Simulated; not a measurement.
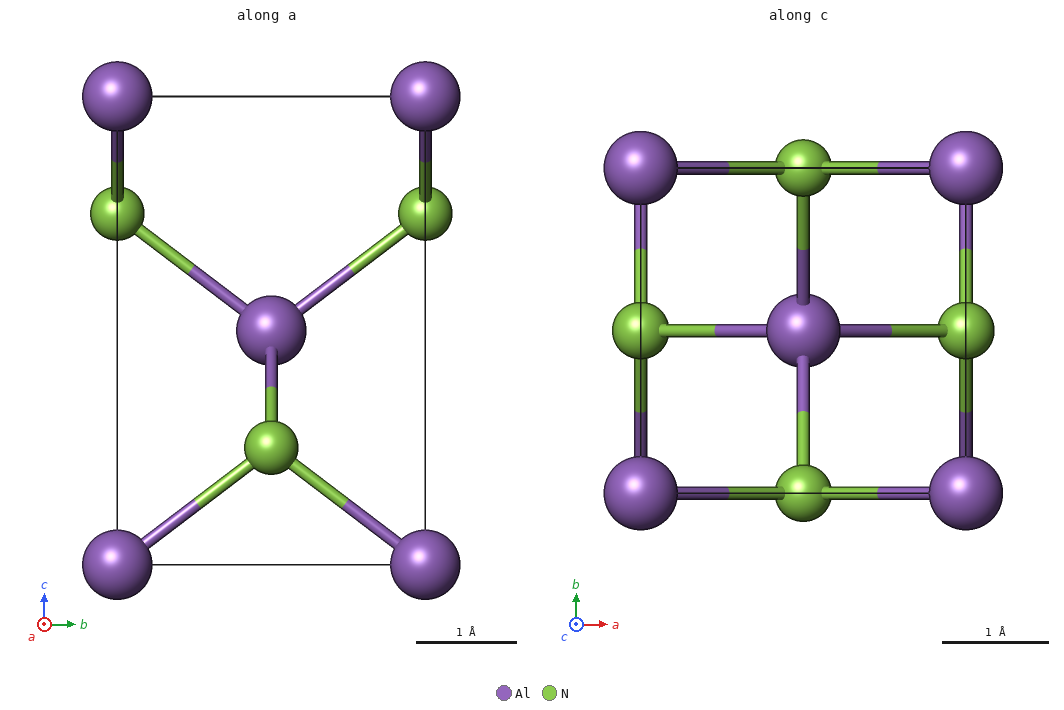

The figure gives a ball-and-stick picture of the atoms, viewed along the a axis and along the c axis. The frame is the conventional unit cell; atoms at its boundary are shown with their periodic copies.

AlN, space group I-4m2 (No. 119), a = 3.09 Å, b = 3.09 Å, c = 4.70 Å, α = 90.00°, β = 90.00°, γ = 90.00°.

Results below were computed with an electronic-structure code, DFT r2SCAN, scalar-relativistic, plane waves, PAW; the settings were E_cut = 500 eV, k-points about 0.24 Å⁻¹ apart, Gaussian smearing of 0.05 eV, no spin polarisation.

### What is the electronic character?

An insulator at this level, with a gap of 3.65 eV on the k-mesh (the true edges may lie between mesh points, so the gap can be somewhat smaller).

### State the hydrostatic pressure.

The computed pressure is -13.3 GPa (stretched: it would shrink). The stress isn't hydrostatic: its largest component is 22.1 GPa in size.

The initial geometry was a structure listed in the Materials Project. The cell was then strained or its atoms displaced on purpose. A calculation with the program used it as input.

At this level of theory the run's own cell isn't at rest (stretched, at -13 GPa), so its distances can differ from those at equilibrium, the more so the softer the solid.

Time and hardware: the r2SCAN single point behind this (2 atoms in its input) took 4.2 s on one thread of Arm Neoverse V1, with a peak memory of 0.35 GiB. The command was `dft run input.yaml --threads 1 --pin off --max-ram 2560MiB --backend cpu --events-out ev --progress --plain --runs-dir out`. The host was shared, and the program was a development build.
